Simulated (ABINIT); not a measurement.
# Electronic-structure run, with input and output: ScF₃ (part 4 of 4)

The same run, continued: ScF₃ (4 atoms in the cell); Kohn-Sham DFT of a periodic cell, PBEsol, JTH PAW PBE v2.0, no spin polarisation (ABINIT 10.8.3); cutoff 625.86 eV, 7×7×7 k-mesh, fermi-dirac of 0.05 eV. The structure derives from an entry of the Crystallography Open Database.

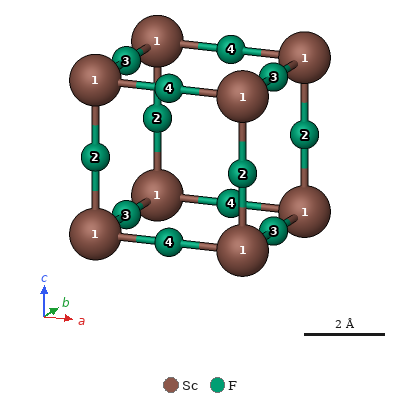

Fig. 1: The structure as given in the input (ball-and-stick view of the cell of the calculation, seen slightly off an axis; atoms are numbered from 1 in the order of the input).

Output, continued
```
 kpt#  27, nband= 24, wtk=  1.00000, kpt=  0.5000  0.5000  0.5000 (reduced coord)
  -1.76691   -1.00298   -1.00298   -1.00298   -0.78091   -0.78091   -0.78091   -0.20156
  -0.19789   -0.19789   -0.17033   -0.17033   -0.17033   -0.08747   -0.08747   -0.08747
   0.20277    0.20277    0.20277    0.30972    0.30972    0.35409    0.46925    0.47027
 kpt#  28, nband= 24, wtk=  1.00000, kpt=  0.4286  0.5000  0.4286 (reduced coord)
  -1.76692   -1.00300   -1.00229   -1.00228   -0.78266   -0.78232   -0.78093   -0.20013
  -0.19639   -0.19517   -0.16953   -0.16904   -0.16806   -0.08900   -0.08849   -0.08805
   0.20008    0.20123    0.20147    0.30428    0.30784    0.35491    0.44023    0.44448
 kpt#  29, nband= 24, wtk=  1.00000, kpt=  0.3571  0.5000  0.3571 (reduced coord)
  -1.76698   -1.00306   -1.00032   -1.00026   -0.78757   -0.78630   -0.78098   -0.19946
  -0.18887   -0.18743   -0.16711   -0.16527   -0.16136   -0.09315   -0.09152   -0.08982
   0.19248    0.19708    0.19783    0.28956    0.30213    0.35202    0.41076    0.43297
 kpt#  30, nband= 24, wtk=  1.00000, kpt=  0.2857  0.5000  0.2857 (reduced coord)
  -1.76705   -1.00314   -0.99733   -0.99723   -0.79469   -0.79209   -0.78105   -0.19949
  -0.17719   -0.17600   -0.16299   -0.15929   -0.15067   -0.09871   -0.09654   -0.09288
   0.18135    0.19147    0.19256    0.26908    0.29263    0.33940    0.38621    0.44560
 kpt#  31, nband= 24, wtk=  1.00000, kpt=  0.2143  0.5000  0.2143 (reduced coord)
  -1.76713   -1.00323   -0.99381   -0.99370   -0.80268   -0.79862   -0.78113   -0.19964
  -0.16446   -0.16310   -0.15717   -0.15158   -0.13701   -0.10399   -0.10339   -0.09730
   0.16865    0.18566    0.18670    0.24670    0.28002    0.32327    0.36718    0.47555
 kpt#  32, nband= 24, wtk=  1.00000, kpt=  0.1429  0.5000  0.1429 (reduced coord)
  -1.76721   -1.00331   -0.99042   -0.99034   -0.80997   -0.80462   -0.78120   -0.19980
  -0.15330   -0.15181   -0.14974   -0.14285   -0.12275   -0.11179   -0.10726   -0.10303
   0.15672    0.18075    0.18140    0.22633    0.26658    0.30964    0.35389    0.51511
 kpt#  33, nband= 24, wtk=  1.00000, kpt=  0.0714  0.5000  0.0714 (reduced coord)
  -1.76726   -1.00337   -0.98793   -0.98791   -0.81511   -0.80885   -0.78125   -0.19992
  -0.14569   -0.14500   -0.14101   -0.13434   -0.12121   -0.11160   -0.10944   -0.10776
   0.14802    0.17753    0.17772    0.21188    0.25607    0.30088    0.34612    0.53753
 kpt#  34, nband= 24, wtk=  1.00000, kpt=  0.0000  0.5000  0.0000 (reduced coord)
  -1.76728   -1.00339   -0.98702   -0.98702   -0.81696   -0.81037   -0.78127   -0.19997
  -0.14297   -0.14297   -0.13273   -0.12974   -0.12974   -0.11329   -0.10734   -0.10734
   0.14480    0.17641    0.17641    0.20662    0.25208    0.29788    0.34357    0.56216

== END DATASET(S) ==============================================================
================================================================================

 -outvars: echo values of variables after computation  --------
            acell      7.5824315939E+00  7.5824315939E+00  7.5824315939E+00 Bohr
           etotal1    -1.2024662626E+02
            fcart1    -0.0000000000E+00 -0.0000000000E+00 -0.0000000000E+00
                      -0.0000000000E+00 -0.0000000000E+00 -0.0000000000E+00
                      -0.0000000000E+00 -0.0000000000E+00 -0.0000000000E+00
                      -0.0000000000E+00 -0.0000000000E+00 -0.0000000000E+00
           strten1    -3.0965672526E-05 -3.0965672526E-05 -3.0965672526E-05
                       0.0000000000E+00  0.0000000000E+00  0.0000000000E+00
           xangst      0.0000000000E+00  0.0000000000E+00  0.0000000000E+00
                       0.0000000000E+00  0.0000000000E+00  2.0062250000E+00
                       0.0000000000E+00  2.0062250000E+00  0.0000000000E+00
                       2.0062250000E+00  0.0000000000E+00  0.0000000000E+00
             xred      0.0000000000E+00  0.0000000000E+00  0.0000000000E+00
                       0.0000000000E+00  0.0000000000E+00  5.0000000000E-01
                       0.0000000000E+00  5.0000000000E-01  0.0000000000E+00
                       5.0000000000E-01  0.0000000000E+00  0.0000000000E+00
 Calculation completed.
```

The run was set up as follows.

The input
```
# Datasets: ground state, then fixed potential
ndtset 2

# Pseudopotentials
pp_dirpath "./"
pseudos "Sc.GGA_PBE-JTH.xml, F.GGA_PBE-JTH.xml"

# Structure
acell 4.01245 4.01245 4.01245 Angstrom
rprim
     1.0000000000     0.0000000000     0.0000000000
     0.0000000000     1.0000000000     0.0000000000
     0.0000000000     0.0000000000     1.0000000000
ntypat 2
znucl 21 9
natom 4
typat 1 2 2 2
xred
     0.0000000000     0.0000000000     0.0000000000
     0.0000000000     0.0000000000     0.5000000000
     0.0000000000     0.5000000000     0.0000000000
     0.5000000000     0.0000000000     0.0000000000

# Plane-wave basis
ecut 23.0
pawecutdg 45.0

# Exchange and correlation
ixc -116133

# Bands and occupations
occopt 3
tsmear 0.00183747

# SCF cycle
nstep 100

# Output
iomode 3
prtwf 0
prteig 0
prtebands 0
prtden1 1

# Dataset 1
kptopt1 1
ngkpt1 7 7 7
nshiftk1 1
shiftk1 0.0 0.0 0.0
nband1 20
tolvrs1 1.0e-9

# Dataset 2: bands along G-X-M-G-R-X
iscf2 -2
getden2 1
nband2 24
nbdbuf2 2
tolwfr2 1.0e-12
kptopt2 -5
ndivsm2 5
prteig2 1
prtvol2 -3
kptbounds2
     0.0000000000     0.0000000000     0.0000000000
     0.0000000000     0.5000000000     0.0000000000
     0.5000000000     0.5000000000     0.0000000000
     0.0000000000     0.0000000000     0.0000000000
     0.5000000000     0.5000000000     0.5000000000
     0.0000000000     0.5000000000     0.0000000000
```

Launched with:
```bash
abinit run.abi > log 2>&1
```

Summary

```json
{"quantity": "outcome", "value": "converged"}
{"quantity": "space group (tolerance 0.01 Å)", "value": "Pm-3m (221)"}
{"quantity": "electrons treated", "value": "32"}
{"quantity": "free energy", "value": "−3272.0774 eV"}
{"quantity": "Fermi energy", "value": "2.358 eV"}
{"quantity": "gap on the k-point mesh", "value": "6.31 eV"}
{"quantity": "gap on the band path", "value": "6.28 eV"}
{"quantity": "pressure", "value": "0.91 GPa"}
{"quantity": "largest force (length of the vector)", "value": "under 0.001 eV/Å"}
{"quantity": "hardware", "value": "1 thread of Arm Neoverse V2, 24 GiB of memory available, shared host"}
{"quantity": "wall time", "value": "1.7 min"}
{"quantity": "peak memory", "value": "0.15 GiB"}
```
